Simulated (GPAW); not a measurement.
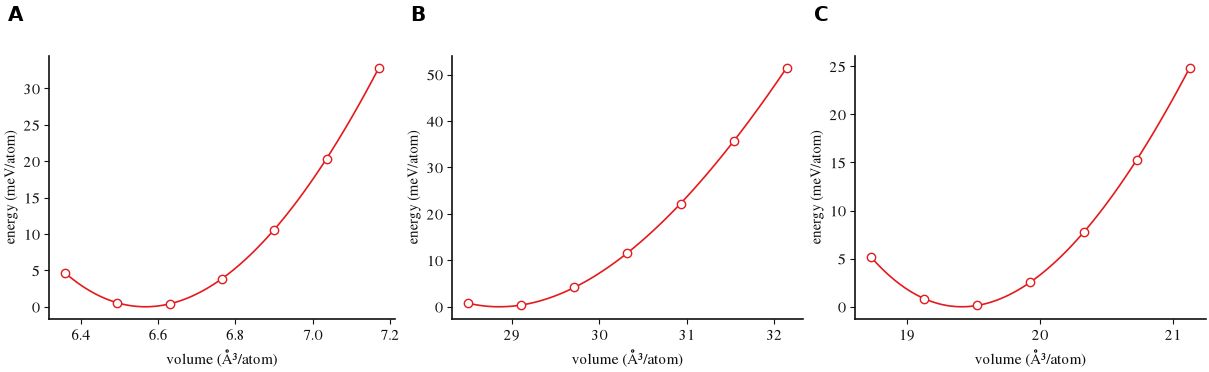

Each panel shows the energy against volume for one of these solids: Be₂C, Fm-3m (No. 225); Ga, Cmcm (No. 63); Pb, Fm-3m (No. 225).

Calculation (GPAW 26.7.0): PAW DFT in plane waves, on a grid or in atomic orbitals, no spin polarisation; energies at scaled volumes of the given cell, shape and fractions fixed, counted from the fit's minimum, third-order Birch-Murnaghan fit. Level: LDA.

> Match the panels to the solids.

A is Be₂C (energy from 0.40 meV/atom to 32.84 meV/atom, V0 6.567 Å³/atom, B0 216 GPa); B is Pb (energy from 0.38 meV/atom to 51.44 meV/atom, V0 28.86 Å³/atom, B0 55.4 GPa); C is Ga (energy from 0.13 meV/atom to 24.84 meV/atom, V0 19.41 Å³/atom, B0 63.8 GPa).

For Ga, limits of the calculation: the atomic fractions, and in a volume scan the shape, are frozen while scaling, which makes layered, chain and framework solids too stiff.

For Pb, limits of the calculation: spin-orbit coupling left out, heavy elements.

Timing: 3 timed runs behind this (LDA equation of state) took 42 s to 2.1 min of wall time each, on one thread of various Arm Neoverse and Intel Xeon processors. The hosts were shared, so the times are rough.
